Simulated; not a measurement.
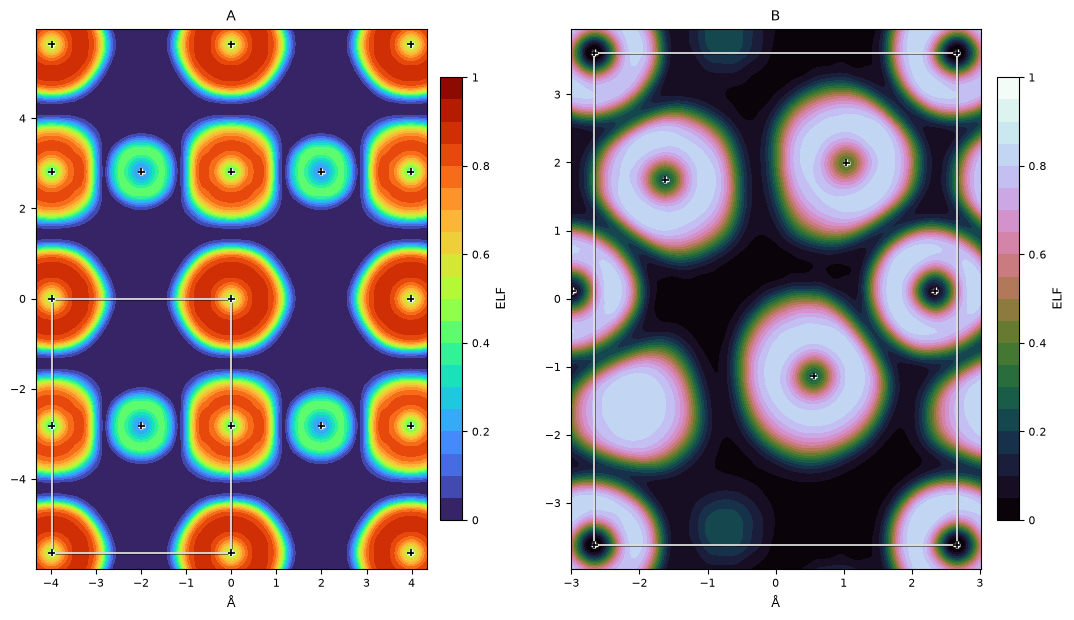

The ELF of 2 systems, each on a plane through atoms (crosses mark nuclei in the plane).

All numbers below come from Kohn-Sham DFT of a periodic cell, PBE, built-in PAW.

System 1: KMgF$_{3}$, the (011̄) plane of the conventional cell. Space group Pm-3m; computed pressure about 4 GPa in this cell.

System 2: ZrO$_{2}$, the (011) plane of the conventional cell. Space group Pca2₁.

**Match each panel to its system.**

Panel A is system 1, KMgF$_{3}$: the plane holds K, Mg and F. Mg–F (1.99 Å): the ELF peaks at about 0.80 in the valence shell of F, 0.6 Å from its nucleus, and is about 0.25 at the midpoint; a largely ionic contact. Panel B is system 2, ZrO$_{2}$: the plane holds Zr and O. Zr–O (2.14 Å): the ELF peaks at about 0.85 in the valence shell of O, 0.6 Å from its nucleus, and drops to about 0.20 between the two atoms (no localised pair shows between them).

Of two timed runs behind this (inputs of 5 to 12 atoms), the shorter took 7.6 s of wall time and the longer 60 s, on 1 to 4 threads of Arm Neoverse V1 or Intel Xeon at 2.3 GHz. For example: PBE cell relaxation, 60 s on 4 threads. The hosts were shared, and the program was a development build.
